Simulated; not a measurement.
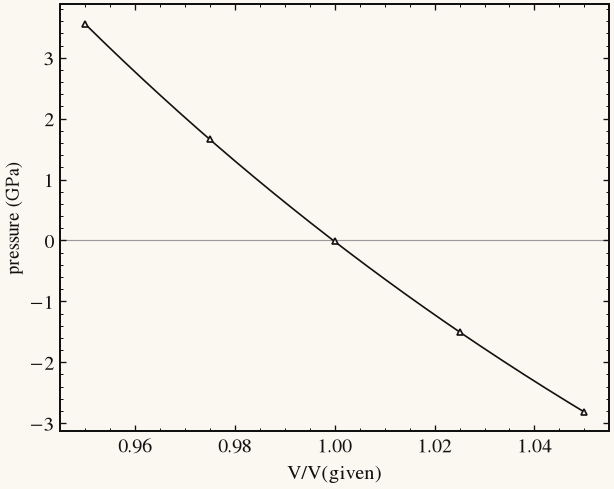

The picture above shows the pressure against V/V(given).

Method: periodic Kohn-Sham DFT of a crystal at fixed atoms, scaled to the stated factor times the given cell; pressure positive in compression. Level: PBE.

For which of these solids was it computed?
A. GeS, Fm-3m (No. 225), 20.1 Å³/atom
B. ZrS, Fm-3m (No. 225), 18.1 Å³/atom
C. SnS, F-43m (No. 216), 34.7 Å³/atom

A, GeS: pressure from −2.818 GPa to 3.559 GPa. The others give: ZrS, pressure from −7.2 GPa to 5.6 GPa; SnS, pressure from −1.801 GPa to 2.400 GPa.

For GeS, limits of the calculation: small gap, it may come from the mesh.

For SnS, limits of the calculation: small gap, it may come from the mesh.

Cost: 15 timed runs behind this (inputs of 2 atoms) took 2.7 to 19 s of wall time each (median 4.5 s), on one thread (processor not recorded). The program was a development build.
